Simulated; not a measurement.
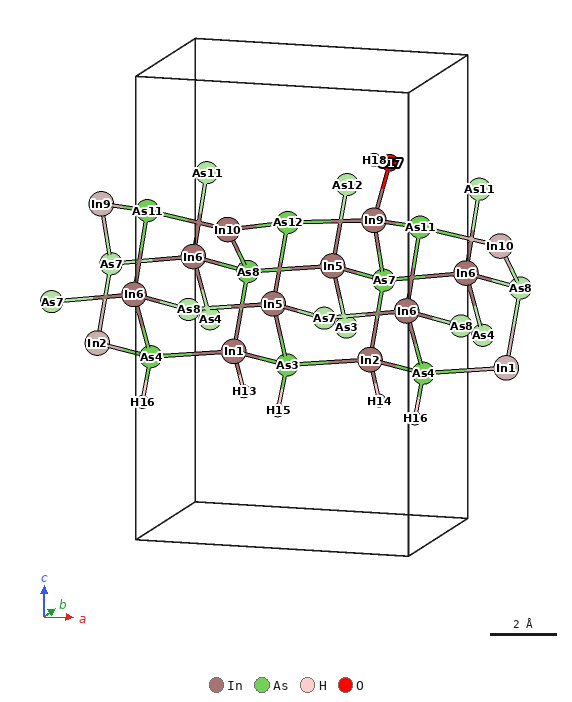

**Figure 1.** The structure (ball-and-stick view of the cell of the calculation, with the vacuum cut short, seen slightly off an axis; neighbours outside the cell are drawn fainter; atoms are numbered from 1 in the order of the input).

# Single-point calculation, with input and output: In6As6H5O (part 1 of 2)

In6As6H5O (slab, 18 atoms in the cell), computed with DFT PBE+D3(BJ), scalar-relativistic, plane waves, PAW, no spin polarisation.

The structure derives from an entry of the Crystallography Open Database. It belongs to a series of runs on one base structure; here: the whole at its places in the relaxed adsorbed structure. Figures and captions count atoms from 1; the log counts them from 0 in places.

**Input file**
```yaml
crystal:
  lattice:
    - [8.6438581889, 0.0, 0.0]
    - [0.0, 6.112130741, 0.0]
    - [0.0, 0.0, 24.6307981111]
  atoms:
    - { symbol: In, position: [0.25, 0.5, 0.3828080996] }
    - { symbol: In, position: [0.75, 0.5, 0.3828080996] }
    - { symbol: As, position: [0.5, 0.25, 0.3828080996] }
    - { symbol: As, position: [0.0, 0.25, 0.3828080996] }
    - { symbol: In, position: [0.5050869293, -0.0045321534, 0.4717047274] }
    - { symbol: In, position: [-0.0068111264, -1.1509e-05, 0.4726535034] }
    - { symbol: As, position: [0.7499067417, 0.7288664903, 0.4715171285] }
    - { symbol: As, position: [0.2487741718, 0.7429606143, 0.4714024722] }
    - { symbol: In, position: [0.769799303, 0.4745293171, 0.5592369843] }
    - { symbol: In, position: [0.2469748614, 0.4124486673, 0.5397650357] }
    - { symbol: As, position: [0.001560403, 0.1878261158, 0.5691491347] }
    - { symbol: As, position: [0.509701526, 0.2178126338, 0.5632984505] }
    - { symbol: H, position: [0.2511622611, 0.6646704125, 0.3248055275] }
    - { symbol: H, position: [0.7487999621, 0.6595768345, 0.3238487948] }
    - { symbol: H, position: [0.497723876, 0.1055744594, 0.3325521502] }
    - { symbol: H, position: [0.0014629107, 0.1030527213, 0.3330412117] }
    - { symbol: O, position: [0.7801936818, 0.6960693695, 0.62116572] }
    - { symbol: H, position: [0.6985051807, 0.804929458, 0.6179602079] }
basis:
  ecutwfc: 420
kpoints:
  mp_grid: { grid: [2, 3, 1] }
hamiltonian:
  xc: pbe
  dispersion: d3bj
scf:
  occupations: { method: gaussian, width: 0.1 }
output:
  forces: true
  eigenvalues: true
  write_density: true
  volumetric_format: npy
efield:
  axis: 3
  dipole_correction: true
  ramp_width: 0.04
```

Launched with:
```bash
dft run input.yaml --threads 8 --pin off --max-ram 20480MiB --backend cpu --events-out ev --progress --plain --runs-dir out
```

**Log**
```
Engine: dft, x86_64-unknown-linux-gnu
Pseudopotentials: kind: paw
Pseudopotential: In, paw, valence charge 13, recommended cutoff 420 eV (normal), In.paw
Pseudopotential: As, paw, valence charge 15, recommended cutoff 420 eV (normal), As.paw
Pseudopotential: H, paw, valence charge 1, recommended cutoff 420 eV (normal), H.paw
Pseudopotential: O, paw, valence charge 6, recommended cutoff 420 eV (normal), O.paw
Functional definition: PBE
  parameter kappa = 0.804
  parameter beta = 0.06672455060314922
  exchange = pbe_x(kappa = kappa, mu = beta*pi^2/3)
  correlation = pbe_c(beta = beta)
Crystal: 18 atoms, lattice volume = 1301.304 Å³
Basis set: ecut = 420 eV, 25447 PW (Γ), exchange–correlation on 120×90×360 points (8 copies of the dense FFT grid, shifted against one another)
Bands: 108, of which v1, the nominal top of the filled ones, is band 90 counted from 1 (89 counted from 0)
Symmetry: 1 space group operations
Space group: P1 (ITA 1), of the structure as read, at distance tolerance 1.1e-4 Å
k-points: 4 of 6 (time reversal used)
Non-local potential: In, projectors of the file, l = 0: 2, l = 1: 2, l = 2: 2, l = 3: 2
Non-local potential: As, projectors of the file, l = 0: 2, l = 1: 2, l = 2: 3, l = 3: 1
Non-local potential: H, projectors of the file, l = 0: 2, l = 1: 1
Non-local potential: O, projectors of the file, l = 0: 2, l = 1: 2, l = 2: 1
PAW form: soft (Blöchl's): semilocal exchange-correlation on the pseudo side does not see the compensation charge
PAW one-centre angular grid: In, 590 points (default); XC on 64 Gauss nodes
PAW one-centre angular grid: As, 590 points (default); XC on 64 Gauss nodes
PAW one-centre angular grid: H, 110 points (default); XC on 64 Gauss nodes
PAW one-centre angular grid: O, 110 points (default); XC on 64 Gauss nodes
Initial density: superposition of atomic densities (neutral atoms: chi_scale 0, normalization atom), corrected by the library's trained network
Initial wavefunctions: pseudopotential atomic-orbital guess
Functional: x = pbe(κ = 0.804, μ = 0.2195149727645171), c = pbe(β = 0.06672455060314922)
SCF iter   1: F=—  HF=-63371.932509 eV  |F-HF|=—  |Δ(HF+E_count)|=         —  Δρ=2.41e-3  dr2=2.82e-1  ethr=1.77e-3  p=-0.227 e·Å  D=-3.15e-2 V/Å  ΔV_dip=0.78 eV  dr2_dipole=2.91e-2  V_vac-E_F(+/−)=5.96/5.18 eV  ⟨swp⟩=7.8  Hψ=1892  notcnv=0  defer=1
efield: sawtooth ramp at fractional position 0.9525 (placed from the atoms, in the widest stretch of the axis that holds none; the zero of the levels goes with the place), width 0.0400; the density the first Hamiltonian is built on has a dipole p = -0.227 e·Å; the dipole correction subtracts the counter field D = -3.15e-2 V/Å, which shifts the + side's vacuum level by +0.78 eV against the − side's; the planar-averaged density in the ramp window peaks in size at 2.2e-6 e/Å³
preconditioner: auto → LDOS  [insulator: Δε(μ)=0.294 eV  Ē_g=13.158 eV  σ=0.100 eV  W_gap=0.56  n_scr=164 (ndim 8)  ℏωp=11.2 eV  f_vac=0.664  D(μ)=9.70/eV (n_scr^D=32)  ε∞_Penn≈1.7  β→1.0]
SCF iter   2: F=—  HF=-63371.905693 eV  |F-HF|=—  |Δ(HF+E_count)|=   2.68e-2  Δρ=1.55e-3  dr2=1.00e-1  ethr=1.57e-4  p=-0.244 e·Å  D=-3.39e-2 V/Å  ΔV_dip=0.84 eV  dr2_dipole=7.01e-3  V_vac-E_F(+/−)=6.04/5.20 eV  ⟨swp⟩=2.0  Hψ=764  notcnv=0  defer=44
SCF iter   3: F=—  HF=-63371.901840 eV  |F-HF|=—  |Δ(HF+E_count)|=   3.85e-3  Δρ=1.18e-3  dr2=6.40e-2  ethr=5.60e-5  p=-0.244 e·Å  D=-3.39e-2 V/Å  ΔV_dip=0.84 eV  dr2_dipole=5.58e-3  V_vac-E_F(+/−)=6.07/5.24 eV  ⟨swp⟩=2.0  Hψ=636  notcnv=0  defer=44
SCF iter   4: F=—  HF=-63371.893084 eV  |F-HF|=—  |Δ(HF+E_count)|=   8.76e-3  Δρ=6.55e-4  dr2=1.86e-2  ethr=3.58e-5  p=-0.235 e·Å  D=-3.27e-2 V/Å  ΔV_dip=0.80 eV  dr2_dipole=7.87e-4  V_vac-E_F(+/−)=6.07/5.27 eV  ⟨swp⟩=2.0  Hψ=623  notcnv=0  defer=44
SCF iter   5: F=—  HF=-63371.890914 eV  |F-HF|=—  |Δ(HF+E_count)|=   2.17e-3  Δρ=3.36e-4  dr2=4.13e-3  ethr=1.04e-5  p=-0.228 e·Å  D=-3.17e-2 V/Å  ΔV_dip=0.78 eV  dr2_dipole=7.45e-6  V_vac-E_F(+/−)=6.09/5.31 eV  ⟨swp⟩=2.0  Hψ=623  notcnv=0  defer=44
SCF iter   6: F=—  HF=-63371.890759 eV  |F-HF|=—  |Δ(HF+E_count)|=   1.55e-4  Δρ=1.69e-4  dr2=9.41e-4  ethr=2.31e-6  p=-0.227 e·Å  D=-3.16e-2 V/Å  ΔV_dip=0.78 eV  dr2_dipole=2.97e-9  V_vac-E_F(+/−)=6.08/5.31 eV  ⟨swp⟩=2.0  Hψ=465  notcnv=0  defer=44
SCF iter   7: F=—  HF=-63371.890722 eV  |F-HF|=—  |Δ(HF+E_count)|=   3.72e-5  Δρ=6.65e-5  dr2=1.46e-4  ethr=5.26e-7  p=-0.226 e·Å  D=-3.15e-2 V/Å  ΔV_dip=0.77 eV  dr2_dipole=7.57e-6  V_vac-E_F(+/−)=6.08/5.31 eV  ⟨swp⟩=2.0  Hψ=474  notcnv=0  defer=44
SCF iter   8: F=—  HF=-63371.890738 eV  |F-HF|=—  |Δ(HF+E_count)|=   1.56e-5  Δρ=2.52e-5  dr2=1.82e-5  ethr=8.16e-8  p=-0.228 e·Å  D=-3.17e-2 V/Å  ΔV_dip=0.78 eV  dr2_dipole=2.22e-7  V_vac-E_F(+/−)=6.09/5.31 eV  ⟨swp⟩=2.2  Hψ=576  notcnv=0  defer=44
SCF iter   9: F=—  HF=-63371.890672 eV  |F-HF|=—  |Δ(HF+E_count)|=   6.52e-5  Δρ=1.06e-5  dr2=3.30e-6  ethr=1.02e-8  p=-0.228 e·Å  D=-3.18e-2 V/Å  ΔV_dip=0.78 eV  dr2_dipole=3.77e-8  V_vac-E_F(+/−)=6.09/5.30 eV  ⟨swp⟩=2.2  Hψ=683  notcnv=0  defer=43
SCF iter  10: F=—  HF=-63371.890674 eV  |F-HF|=—  |Δ(HF+E_count)|=   1.43e-6  Δρ=4.64e-6  dr2=6.31e-7  ethr=1.85e-9  p=-0.228 e·Å  D=-3.18e-2 V/Å  ΔV_dip=0.78 eV  dr2_dipole=2.68e-9  V_vac-E_F(+/−)=6.09/5.30 eV  ⟨swp⟩=2.0  Hψ=551  notcnv=0  defer=43
SCF iter  11: F=-63371.890675 eV  HF=-63371.890674 eV  |F-HF|=3.74e-7  |Δ(HF+E_count)|=   5.45e-7  Δρ=2.05e-6  dr2=9.07e-8  ethr=5.59e-11  p=-0.228 e·Å  D=-3.18e-2 V/Å  ΔV_dip=0.78 eV  dr2_dipole=1.19e-9  V_vac-E_F(+/−)=6.09/5.30 eV  ⟨swp⟩=15.5  Hψ=2087  notcnv=0
SCF 1 converged in 11 iterations: F = -63371.890675 eV  dr2 = 9.07e-8
  greatest PAW one-centre occupation: 0.999 electrons in one spin orbital (limit 2), on the As atom at site 10 (counted from 0), in its partial waves of l = 2
```

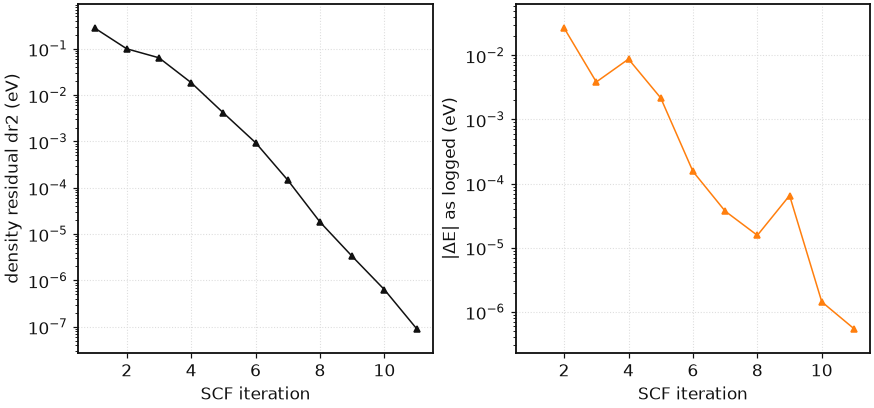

**Figure 2.** Convergence of the self-consistent field: density residual dr2 and size of the energy change against the SCF iteration. The residual falls at every step.

```
SCF converged after 11 iterations
Free energy (F): -63371.890675 eV
Harris-Foulkes:  -63371.890674 eV  (|F-HF|=3.74e-7)
Internal energy: -63371.848441 eV  (E = F + TS)
E sigma→0 (E₀):  -63371.869558 eV
Entropy (-TS):   -0.042234 eV (-2.346 meV/atom)
Fermi energy:    -2.189327 eV
Dipole field:    D = -0.031783 V/Å  (p = -0.228563 e·Å, saw-weighted, corrected)
Work function:   Φ+ = 6.0876 eV   Φ− = 5.3048 eV
Levels:          The Fermi level and band energies are counted from a zero that moves with the ramp; work functions are not
--- Per-component energies (eV) ---
  E_band       = -3563.804500
  E_kinetic    = 2310.407907
  E_local      = -139189.960069  (includes V_loc(G=0)·N_el)
  E_nonlocal   = -1764.417899
  E_hartree    = 68381.861338
  E_xc         = -1878.004632
  E_vxc        = -1212.728659  (∫ρ·V_xc dr)
  E_paw        = -36103.817572  (= ΣΔE_a)
  E_vpaw       = -471.019289  (= ΣTr[D̂ρ^β])
  E_aug_tail   = -0.003125  (compensation charges beyond the density's cutoff)
  E_efield     = 0.003632  (sawtooth field / dipole correction)
  E_vefield    = 0.173105  (∫n·V_field dr)
  E_ewald      = 44874.755773
  E_disp       = -2.673795  (pairwise vdW)
  E_smearing   = -0.042234  (= −TS)
  E_closure    = 0.000000  (closes the sum)
  Σ components = -63371.890675   (vs F -63371.890675, Δ=0.00e0)
--- Forces (eV/Å), atoms counted from 1 ---
  atom   1  In     0.00577152     0.26357475    -0.43453082
  atom   2  In    -0.01629485     0.22616608    -0.59101777
  atom   3  As     0.00235314    -0.25031588     0.47816335
  atom   4  As     0.00487755    -0.23797703     0.54976578
  atom   5  In     0.00274958    -0.00354257    -0.00064133
  atom   6  In    -0.00237995    -0.00345188    -0.00144155
  atom   7  As    -0.00054227    -0.00143871    -0.00087158
  atom   8  As     0.00064228    -0.00096293     0.00074409
  atom   9  In    -0.00124204     0.00572036    -0.00549530
  atom  10  In     0.00306751     0.00549144     0.00449946
  atom  11  As     0.00173886    -0.00335969    -0.00070533
  atom  12  As    -0.00325982    -0.00129248    -0.00060430
  atom  13  H      0.00000881     0.00020651    -0.00042038
  atom  14  H      0.00009786    -0.00045563    -0.00138319
  atom  15  H      0.00076887     0.00135265     0.00166312
  atom  16  H      0.00031666    -0.00032137     0.00103026
  atom  17  O     -0.01291087     0.01586404     0.00045587
  atom  18  H      0.01416836    -0.01520080     0.00074245
  max |Σ_I F_I| component: 6.88e-5 eV/Å
--- Band table (eV) ---
```

Run time: the PBE+D3(BJ) single point behind this (18 atoms in its input) needed 3.7 s on 8 threads of AMD EPYC 9R45 (Zen 5), with a peak memory of 2.6 GiB. The host was shared, and the program was a development build.
